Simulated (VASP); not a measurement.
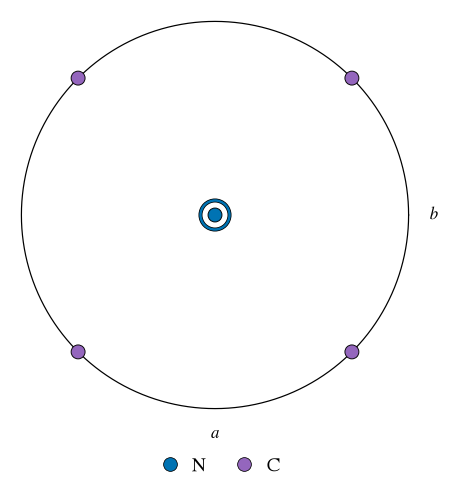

Crystal: Ta₂CN, a cell listed in the Materials Project, as set up for an electronic-structure calculation. Directions from one tantalum atom at (1/2, 1/2, 1/2) to its bonded neighbours, in stereographic projection down c (filled: above the plane of the page or in it, open: below). Geometry calculated from the standardised cell; symmetry tolerance 0.002 Å.

Neighbours are counted up to 2.85 Å for N, 2.85 Å for C.

```yaml
crystal:
  lattice:
    - [3.14677, 0.00000, 0.00000]
    - [0.00000, 3.14677, 0.00000]
    - [0.00000, 0.00000, 4.45770]
  atoms:
    - { symbol: Ta, position: [0.50000, 0.50000, 0.50000] }
    - { symbol: Ta, position: [0.00000, 0.00000, 0.00000] }
    - { symbol: N, position: [0.50000, 0.50000, 0.00000] }
    - { symbol: C, position: [0.00000, 0.00000, 0.50000] }
```

How many neighbours are there, and at what angles?

6: 2 N at 2.23 Å, 4 C at 2.23 Å. Angles between bonds: 90° (12×), 180° (3×).

What is the site's symmetry in the crystal?

Point group 4/mmm (D4h), order 16: one fourfold axis, four twofold axes, five mirror planes, an inversion centre. In P4/mmm, No. 123 this is Wyckoff position 1d.

The PBEsol single point behind this (4 atoms in its input) took 60 s of wall time on one MPI rank of Intel Xeon Platinum 8259CL (Skylake/Cascade Lake). Command: `mpirun -np 1 vasp_std > vasp.out`. The host was shared, so the time is rough.
